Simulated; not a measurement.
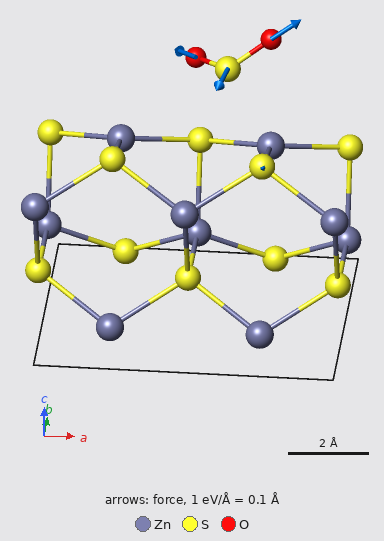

Starting geometry of a slab of composition Zn8S9O2 (cut from the P6_3mc phase) with the computed forces as blue arrows. The picture is a ball-and-stick view of the cell of the calculation, outlined in the plane, without the vacuum (origin shifted), seen from a free direction.

Case: 1 SO2 a cell, tilted, over a bridge Zn-Zn site. The slab is the (1 0 0) face of ZnS with SO2 on it. 8 atoms are held fixed.

Level of theory: DFT PBE+D3(BJ), scalar-relativistic, plane waves, PAW.

Input
```yaml
crystal:
  lattice:
    - [7.5878855742, 0.0, 0.0]
    - [0.0, 6.2354893669, 0.0]
    - [0.0, 0.0, 23.4047677788]
  atoms:
    - { symbol: Zn, position: [0.5, 0.9943873708, 0.3418106976] }
    - { symbol: Zn, position: [0.0, 0.9943873708, 0.3418106976] }
    - { symbol: S, position: [0.5, 0.6206126292, 0.3418106976] }
    - { symbol: S, position: [0.0, 0.6206126292, 0.3418106976] }
    - { symbol: Zn, position: [0.75, 0.4943873708, 0.388605306] }
    - { symbol: Zn, position: [0.25, 0.4943873708, 0.388605306] }
    - { symbol: S, position: [0.75, 0.1206126292, 0.388605306] }
    - { symbol: S, position: [0.25, 0.1206126292, 0.388605306] }
    - { symbol: Zn, position: [0.75, 0.9895385211, 0.4863516613] }
    - { symbol: Zn, position: [0.25, 0.9895385211, 0.4863516613] }
    - { symbol: S, position: [0.75, 0.6119560656, 0.4854740384] }
    - { symbol: S, position: [0.25, 0.6119560656, 0.4854740384] }
    - { symbol: Zn, position: [0.0, 0.4341862157, 0.5094572577] }
    - { symbol: Zn, position: [0.5, 0.4341862157, 0.5094572577] }
    - { symbol: S, position: [0.0, 0.0927715121, 0.5347941539] }
    - { symbol: S, position: [0.5, 0.0927715121, 0.5347941539] }
    - { symbol: O, position: [0.5104465025, 0.3232478717, 0.6580126377] }
    - { symbol: S, position: [0.3694429272, 0.2799463418, 0.6251048128] }
    - { symbol: O, position: [0.25, 0.4341862157, 0.6142651411] }
basis:
  ecutwfc: 420
kpoints:
  mp_grid: { grid: [2, 3, 1] }
hamiltonian:
  xc: pbe
  dispersion: d3bj
scf:
  occupations: { method: gaussian, width: 0.05 }
output:
  forces: true
  eigenvalues: true
  write_density: true
  write_potential: true
  elf: true
  volumetric_format: npy
relax:
  adjacent_minimum: "off"
  f_tol: 0.04
  max_steps: 100
  constraints: [{ sites: [0, 1, 2, 3, 4, 5, 6, 7] }]
efield:
  axis: 3
  dipole_correction: true
  ramp_width: 0.04
```

Command:
```bash
dft run input.yaml --threads 4 --pin off --max-ram 12288MiB --backend cpu --events-out ev --progress --plain --runs-dir out
```

What follows when this structure is relaxed?

It isn't relaxed: the largest force vector, on O19, is 9.78 eV/Å. The final displacements have little in common with the starting forces (cosine between the two patterns −0.05). After 34 accepted moves (39 points after the start) the energy has fallen by 1.588 eV per cell of the calculation. The largest force component left free by the constraints goes from 9.2 to 0.039 eV/Å. The line search rejected the trial steps at points 6, 10, 36 of the run, counted from 0. 2 steps only repeated the SCF at the same geometry. The forces were under the threshold at step 12 (counted from 0), but the run went on from there. O19 moves most: 1.95 Å within the plane. Largest moves by element: O 1.95 Å, S 1.14 Å, Zn 0.31 Å. The cell stays as it was. Some distances before and after: Zn14–O19 3.101 → 2.146 Å, S18–O19 1.346 → 1.501 Å, O17–S18 1.346 → 1.456 Å, Zn14–S16 2.210 → 2.302 Å. New near contacts form: Zn14–O19 (3.10 → 2.15 Å). Among the angles between lasting bonds that change: Zn9–S16–Zn14 97.9° → 105.9°, S11–Zn14–S16 122.5° → 115.1°, Zn10–S16–Zn14 97.9° → 104.9°. The run took 8 min on 4 threads of Intel(R) Xeon(R) Platinum 8488C (Sapphire Rapids), on a shared host, peak memory 2.1 GiB.

Limits of the set-up: the periodic images lie only 6.2 Å apart, so the values are limited by the cell's size.
